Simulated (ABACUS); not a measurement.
# MnO (P6_3mc) in ABACUS: equation of state

How stiff is MnO in PBEsol, and what volume does it want? The cell is scaled to several volumes.

All numbers are computed with ABACUS 3.10.1; they aren't measurements. Logs are shortened: lines on timing, memory, paths and dates and some standing lists are left out, and cuts for length are marked.

### Step 1. Starting point

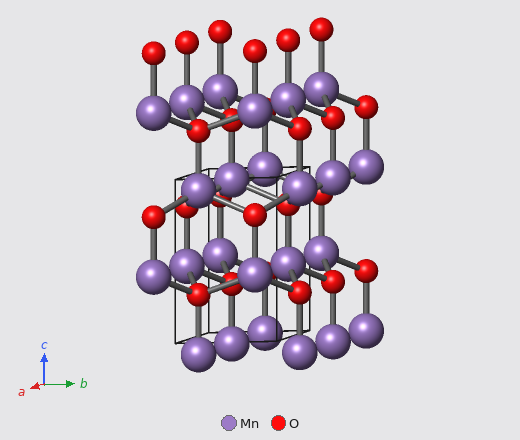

The structure, seen slightly off an axis (manganese light purple, oxygen red).

Measurements of this composition are mostly on another form, of space group No. 225.

### Step 2. Equation of state, PBEsol, collinear spin, ferromagnetic start, 12.46 Å³/atom (volume scaled by 0.94)

File INPUT:

```
INPUT_PARAMETERS
suffix              MnO
calculation         scf
basis_type          pw
pseudo_dir          ./
symmetry            1
dft_functional      pbesol
ecutwfc             97
pseudo_rcut         7
nspin               2
nbands              30
ks_solver           dav
smearing_method     fd
smearing_sigma      0.00367493
scf_thr             1e-08
scf_nmax            100
mixing_type         broyden
mixing_beta         0.4
cal_force           1
cal_stress          1
kpar                4
```

File STRU:

```
ATOMIC_SPECIES
Mn 54.9380 Mn.upf
O 15.9990 O.upf

LATTICE_CONSTANT
1.8897261246

LATTICE_VECTORS
3.3028704828 0.0000000000 0.0000000000
-1.6514352414 2.8603697434 0.0000000000
0.0000000000 0.0000000000 5.2755609885

ATOMIC_POSITIONS
Direct

Mn
0.0
2
0.6666666667 0.3333333333 0.5109600000 1 1 1 mag 4
0.3333333333 0.6666666667 0.0109600000 1 1 1 mag 4

O
0.0
2
0.6666666667 0.3333333333 0.8754700000 1 1 1 mag 0
0.3333333333 0.6666666667 0.3754700000 1 1 1 mag 0
```

File KPT:

```
K_POINTS
0
Gamma
9 9 5 0 0 0
```

Potentials or basis: PseudoDojo NC SR 0.4.1 PBEsol standard, plane waves.

Command:

```bash
> OMP_NUM_THREADS=1 mpirun -np 4 abacus > log
```

running log:

```text
ABACUS v3.10.1

               Atomic-orbital Based Ab-initio Computation at UStc

 ------------------------------------------------------------------------------------

 READING GENERAL INFORMATION
                           global_out_dir = OUT.MnO/
                           global_in_card = INPUT
                               pseudo_dir = ./
                              orbital_dir =
                                    DSIZE = 4
                                    GSIZE = 1

 READING UNITCELL INFORMATION
                                    ntype = 2
                  lattice constant (Bohr) = 1.88973
              lattice constant (Angstrom) = 1

 READING ATOM TYPE 1
                               atom label = Mn
                      L=0, number of zeta = 1
                      L=1, number of zeta = 1
                      L=2, number of zeta = 1
             number of atom for this type = 2
               magnetization of element 1 = 4

 READING ATOM TYPE 2
                               atom label = O
                      L=0, number of zeta = 1
                      L=1, number of zeta = 1
                      L=2, number of zeta = 1
             number of atom for this type = 2
               magnetization of element 2 = 0

                        TOTAL ATOM NUMBER = 4
DIRECT COORDINATES
    atom                   x                   y                   z     mag                  vx                  vy                  vz
taud_Mn1            0.6666666667        0.3333333333        0.5109600000  4.0000        0.0000000000        0.0000000000        0.0000000000
taud_Mn2            0.3333333333        0.6666666667        0.0109600000  4.0000        0.0000000000        0.0000000000        0.0000000000
taud_O1            0.6666666667        0.3333333333        0.8754700000  0.0000        0.0000000000        0.0000000000        0.0000000000
taud_O2            0.3333333333        0.6666666667        0.3754700000  0.0000        0.0000000000        0.0000000000        0.0000000000

                          Volume (Bohr^3) = 336.34
                             Volume (A^3) = 49.8404

 Lattice vectors: (Cartesian coordinate: in unit of a_0)
             +3.30287                  +0                  +0
             -1.65144            +2.86037                  +0
                   +0                  +0            +5.27556
 Reciprocal vectors: (Cartesian coordinate: in unit of 2 pi/a_0)
            +0.302767           +0.174803                  -0
                   -0           +0.349605                  -0
                   +0                  -0           +0.189553
 The esolver type has been set to : ksdft_pw

                PAO radial cut off (Bohr) = 7

 Read in pseudopotential file is Mn.upf
                     pseudopotential type = NC
          exchange-correlation functional = PBESOL
                 nonlocal core correction = 1
                        valence electrons = 15
                                     lmax = 2
                           number of zeta = 4
                     number of projectors = 6
                           L of projector = 0
[... 5 lines left out ...]
                PAO radial cut off (Bohr) = 7

 Read in pseudopotential file is O.upf
                     pseudopotential type = NC
          exchange-correlation functional = PBESOL
                 nonlocal core correction = 1
                        valence electrons = 6
                                     lmax = 2
                           number of zeta = 2
                     number of projectors = 5
                           L of projector = 0
                           L of projector = 0
                           L of projector = 1
                           L of projector = 1
                           L of projector = 2
     initial pseudo atomic orbital number = 28
 The readin total magnetization is 8

 SETUP THE ELECTRONS NUMBER
            electron number of element Mn = 15
      total electron number of element Mn = 30
             electron number of element O = 6
       total electron number of element O = 12
            AUTOSET number of electrons:  = 42
                           occupied bands = 21
                                   NBANDS = 30
                                   NLOCAL = 36

%%%%%%%%%%%%%%%%%%%%%%%%%%%%%%%%%%%%%%%%%%%%%%%%%%%%%%%%%%%%%%%%%%%%%%%%%%%%%%%%%%%%%%%%%%%%%%%%%%%%%%%%%%
 Warning: the number of valence electrons in pseudopotential > 7 for Mn: [Ar] 3d5 4s2
 Pseudopotentials with additional electrons can yield (more) accurate outcomes, but may be less efficient.
 If you're confident that your chosen pseudopotential is appropriate, you can safely ignore this warning.
%%%%%%%%%%%%%%%%%%%%%%%%%%%%%%%%%%%%%%%%%%%%%%%%%%%%%%%%%%%%%%%%%%%%%%%%%%%%%%%%%%%%%%%%%%%%%%%%%%%%%%%%%%

 SETUP THE PLANE WAVE BASIS
 energy cutoff for charge/potential (unit:Ry) = 388
            fft grid for charge/potential = [ 40, 40, 64 ]
                        fft grid division = [ 1, 1, 1 ]
        big fft grid for charge/potential = [ 40, 40, 64 ]
                                     nbxx = 102400
                                     nrxx = 102400

 SETUP PLANE WAVES FOR CHARGE/POTENTIAL
                    number of plane waves = 43437
                         number of sticks = 1039

 PARALLEL PW FOR CHARGE/POTENTIAL
     PROC   COLUMNS(POT)             PW
        1           1039          43437
 --------------- sum -------------------
        1           1039          43437
                            number of |g| = 2016
                                  max |g| = 35.0934
                                  min |g| = 0

----------- Double Check Mixing Parameters Begin ------------
mixing_type: broyden
mixing_beta: 0.4
mixing_gg0: 1
mixing_gg0_min: 0.1
mixing_beta_mag: 1.6
mixing_gg0_mag: 0
mixing_ndim: 8
----------- Double Check Mixing Parameters End ------------

 LATTICE VECTORS: (CARTESIAN COORDINATE: IN UNIT OF A0)
             +3.30287                  +0                  +0
             -1.65144            +2.86037                  +0
                   +0                  +0            +5.27556
                       right hand lattice = 1
                                   NORM_A = 3.30287
                                   NORM_B = 3.30287
                                   NORM_C = 5.27556
                           ALPHA (DEGREE) = 90
                           BETA  (DEGREE) = 90
                           GAMMA (DEGREE) = 120

 The lattice vectors have been changed (STRU_SIMPLE.cif)

(for optimal symmetric configuration:)
                             BRAVAIS TYPE = 4
                     BRAVAIS LATTICE NAME = 04. Hexagonal cell
                                    ibrav = 4
                                    IBRAV = 4
                                  BRAVAIS = HEXAGONAL CELL
                       LATTICE CONSTANT A = 3.30287
                                C/A RATIO = 1.59727
Original cell was already a primitive cell.
                        ROTATION MATRICES = 24
              PURE POINT GROUP OPERATIONS = 6
                   SPACE GROUP OPERATIONS = 12
                                       C2 = 0
                                       C3 = 2
                                       C4 = 0
                                       C6 = 0
                                       S1 = 3
                                       S3 = 0
                                       S4 = 0
                                       S6 = 0
                              POINT GROUP = C_3v
                                       C2 = 1
                                       C3 = 2
                                       C4 = 0
                                       C6 = 2
                                       S1 = 6
                                       S3 = 0
                                       S4 = 0
                                       S6 = 0
               POINT GROUP IN SPACE GROUP = C_6v

 SETUP K-POINTS
                                    nspin = 2
                   Input type of k points = Monkhorst-Pack(Gamma)
                                   nkstot = 405
                       right hand lattice = 1
(for reciprocal lattice: )
                             BRAVAIS TYPE = 4
                     BRAVAIS LATTICE NAME = 04. Hexagonal cell
                                    ibrav = 4
                       right hand lattice = 1
(for k-lattice: )
                             BRAVAIS TYPE = 4
                     BRAVAIS LATTICE NAME = 04. Hexagonal cell
                                    ibrav = 4
                       right hand lattice = 1
                        ROTATION MATRICES = 24
                               nkstot_ibz = 36
K-POINTS REDUCTION ACCORDING TO SYMMETRY
     IBZ    DIRECT_X    DIRECT_Y    DIRECT_Z  WEIGHT  ibz2bz
       1  0.00000000  0.00000000  0.00000000  0.0025       0
       2 -0.11111111  0.11111111  0.00000000  0.0148       1
       3 -0.22222222  0.22222222  0.00000000  0.0148       2
       4 -0.33333333  0.33333333  0.00000000  0.0148       3
       5 -0.44444444  0.44444444  0.00000000  0.0148       4
       6 -0.11111111  0.22222222  0.00000000  0.0148      10
[... 22 lines left out ...]
      29 -0.44444444  0.44444444  0.40000000  0.0296     166
      30 -0.11111111  0.22222222  0.40000000  0.0296     172
[... 6 further k points ...]

                               nkstot now = 36
[... K-POINTS DIRECT COORDINATES: 36 rows ...]

           k-point number in this process = 9
       minimum distributed K point number = 9
[... stars of the k points ...]
                             nks(nspin=2) = 18
                          nkstot(nspin=2) = 72

[... K-POINTS CARTESIAN COORDINATES: 18 rows ...]

[... K-POINTS DIRECT COORDINATES: 18 rows ...]

 SETUP PLANE WAVES FOR WAVE FUNCTIONS
     energy cutoff for wavefunc (unit:Ry) = 97
              fft grid for wave functions = [ 40, 40, 64 ]
                    number of plane waves = 7043
                         number of sticks = 313

 PARALLEL PW FOR WAVE FUNCTIONS
     PROC   COLUMNS(POT)             PW
        1            313           7043
 --------------- sum -------------------
        1            313           7043

 SETUP NONLOCAL PSEUDOPOTENTIALS IN PLANE WAVE BASIS
 Mn non-local projectors:
 projector 1 L=0
 projector 2 L=0
 projector 3 L=1
 projector 4 L=1
 projector 5 L=2
 projector 6 L=2
 O non-local projectors:
 projector 1 L=0
 projector 2 L=0
 projector 3 L=1
 projector 4 L=1
 projector 5 L=2
      TOTAL NUMBER OF NONLOCAL PROJECTORS = 62

 Init Non-Local PseudoPotential table :
 Init Non-Local-Pseudopotential done.

                                     npwx = 5443

 Make real space PAO into reciprocal space.
       max mesh points in Pseudopotential = 701
     dq(describe PAO in reciprocal space) = 0.01
                                    max q = 1186

 number of pseudo atomic orbitals for Mn is 4
WARNING: norm of atomic wavefunction # 3 of atomic type Mn is 0.999957, renormalized
WARNING: norm of atomic wavefunction # 4 of atomic type Mn is 0.995913, renormalized

 number of pseudo atomic orbitals for O is 2
WARNING: norm of atomic wavefunction # 2 of atomic type O is 0.999978, renormalized

 -------------------------------------------
 SELF-CONSISTENT
 -------------------------------------------
                                 init_chg = atomic

 PW ALGORITHM --------------- ION=   1  ELEC=   1--------------------------------

          total magnetism (Bohr mag/cell) = 9.89519
       absolute magnetism (Bohr mag/cell) = 9.89519
                        nelec for spin up = 25.9476
                      nelec for spin down = 16.0524
[... 161 lines left out ...]
 Density error is 3.48144370326e-09
                          Error Threshold = 2.93501600778e-11
----------------------------------------------------------
     Energy           Rydberg                 eV
----------------------------------------------------------
 E_KohnSham     -501.0926172620      -6817.7148204965
 E_KS(sigma->0) -501.0923130773      -6817.7106818518
 E_Harris       -501.0919478070      -6817.7057120935
 E_band         -42.7137005982       -581.1497108022
 E_one_elec     -252.9436236806      -3441.4745548243
 E_Hartree      146.9056734205       1998.7542270465
 E_xc           -89.5175996972       -1217.9494271647
 E_Ewald        -305.5364589354      -4157.0367882647
 E_entropy(-TS) -0.0006083693        -0.0082772894
 E_descf        0.0000000000         0.0000000000
 E_exx          0.0000000000         0.0000000000
 E_Fermi        0.8543729427         11.6243402380
----------------------------------------------------------

 charge density convergence is achieved
 final etot is -6817.7148205 eV
 EFERMI = 11.624340238 eV

 STATE ENERGY(eV) AND OCCUPATIONS    NSPIN == 2
SPIN UP :
 1/9 kpoint (Cartesian) = 0.0000 0.0000 0.0000 (5443 pws)
       1       -69.7591     0.00246914
       2       -69.7545     0.00246914
       3       -38.8219     0.00246914
       4       -38.8051     0.00246914
       5       -38.8051     0.00246914
       6       -38.7970     0.00246914
[... 182 lines left out ...]
      29        17.4567    3.24703e-53
      30        20.5457    4.79729e-80

[... levels at 12 further k points ...]

------------------------------------------------------------------------------------------
 TOTAL-FORCE (eV/Angstrom)
------------------------------------------------------------------------------------------
                       Mn1         0.0000000000         0.0000000000        -0.7692422295
                       Mn2         0.0000000000         0.0000000000        -0.7692422295
                        O1         0.0000000000         0.0000000000         0.7692422295
                        O2         0.0000000000         0.0000000000         0.7692422295
------------------------------------------------------------------------------------------

----------------------------------------------------------------
 TOTAL-STRESS (KBAR)
----------------------------------------------------------------
        59.2366581509        -0.0000000000         0.0000000000
         0.0000000000        59.2366581556         0.0000000000
         0.0000000000        -0.0000000000       162.1598948246
----------------------------------------------------------------
 TOTAL-PRESSURE: 93.544404 KBAR

 --------------------------------------------
 !FINAL_ETOT_IS -6817.7148204965360492 eV
 --------------------------------------------
```

Wall time 51 s (4 MPI ranks of Intel Xeon 6975P-C (Granite Rapids), shared host); peak memory 0.76 GiB.

Results:

```yaml
Free_energy: -6817.7148 eV
Pressure: 9.4 GPa
Largest_force: 0.769 eV/Å
Band_gap_on_the_k_mesh: none (metal or under the smearing width)
Net_moment: 9.92 μB per cell
Absolute_moment: 9.92 μB per cell
```

Caveat: semilocal functionals often make such compounds metallic where correlation or magnetic order opens a gap, which also shifts bond lengths; only a ferromagnetic start was run, and an antiferromagnetic order may lie lower in energy.

### Step 3. Equation of state, PBEsol, collinear spin, ferromagnetic start, 12.73 Å³/atom (volume scaled by 0.96)

INPUT is that of step 2.

Edit STRU of step 2 so:

```diff
@@ -8,5 +8,5 @@
 LATTICE_VECTORS
-3.3028704828 0.0000000000 0.0000000000
--1.6514352414 2.8603697434 0.0000000000
-0.0000000000 0.0000000000 5.2755609885
+3.3261309004 0.0000000000 0.0000000000
+-1.6630654502 2.8805138560 0.0000000000
+0.0000000000 0.0000000000 5.3127140505
```

KPT is that of step 2.

Potentials or basis: PseudoDojo NC SR 0.4.1 PBEsol standard, plane waves.

Command:

```bash
> OMP_NUM_THREADS=1 mpirun -np 4 abacus > log
```

running log:

```text
ABACUS v3.10.1

               Atomic-orbital Based Ab-initio Computation at UStc

 ------------------------------------------------------------------------------------

 READING GENERAL INFORMATION
                           global_out_dir = OUT.MnO/
                           global_in_card = INPUT
                               pseudo_dir = ./
                              orbital_dir =
                                    DSIZE = 4
                                    GSIZE = 1

 READING UNITCELL INFORMATION
                                    ntype = 2
                  lattice constant (Bohr) = 1.88973
              lattice constant (Angstrom) = 1
[... 471 lines left out ...]
       1       -70.1002     0.00246914
       2       -70.0962     0.00246914
       3       -39.1559     0.00246914
       4       -39.1452     0.00246914
       5       -39.1452     0.00246914
       6       -39.1379     0.00246914
[... 182 lines left out ...]
      29        17.0387    1.69887e-52
      30        20.1032    4.10041e-79

[... levels at 12 further k points ...]

------------------------------------------------------------------------------------------
 TOTAL-FORCE (eV/Angstrom)
------------------------------------------------------------------------------------------
                       Mn1         0.0000000000         0.0000000000        -0.7092281893
                       Mn2         0.0000000000         0.0000000000        -0.7092281893
                        O1         0.0000000000         0.0000000000         0.7092281893
                        O2         0.0000000000         0.0000000000         0.7092281893
------------------------------------------------------------------------------------------

----------------------------------------------------------------
 TOTAL-STRESS (KBAR)
----------------------------------------------------------------
        32.6288268180        -0.0000000000         0.0000000000
         0.0000000000        32.6288268193         0.0000000000
         0.0000000000         0.0000000000       124.7983729144
----------------------------------------------------------------
 TOTAL-PRESSURE: 63.352009 KBAR

 --------------------------------------------
 !FINAL_ETOT_IS -6817.7667145243694904 eV
 --------------------------------------------
```

stdout:

```text
ABACUS v3.10.1

               Atomic-orbital Based Ab-initio Computation at UStc

%%%%%%%%%%%%%%%%%%%%%%%%%%%%%%%%%%%%%%%%%%%%%%%%%%%%%%%%%%%%%%%%%%%%%%%%%%%%%%%%%%%%%%%%%%%%%%%%%%%%%%%%%
 Warning: the number of valence electrons in pseudopotential > 7 for Mn: [Ar] 3d5 4s2
[... 37 lines left out ...]
 TOTAL-STRESS (KBAR)
----------------------------------------------------------------
        32.6288268180        -0.0000000000         0.0000000000
         0.0000000000        32.6288268193         0.0000000000
         0.0000000000         0.0000000000       124.7983729144
----------------------------------------------------------------
 TOTAL-PRESSURE: 63.352009 KBAR
```

Wall time 54 s (4 MPI ranks of Intel Xeon 6975P-C (Granite Rapids), shared host); peak memory 0.76 GiB.

Results:

- Free energy: -6817.7667 eV
- Pressure: 6.3 GPa
- Largest force: 0.709 eV/Å
- Band gap on the k mesh: none (metal or under the smearing width)
- Net moment: 9.97 μB per cell
- Absolute moment: 9.97 μB per cell

Caveat: semilocal functionals often make such compounds metallic where correlation or magnetic order opens a gap, which also shifts bond lengths; only a ferromagnetic start was run, and an antiferromagnetic order may lie lower in energy.

(Part 1 of 2 ends here.)
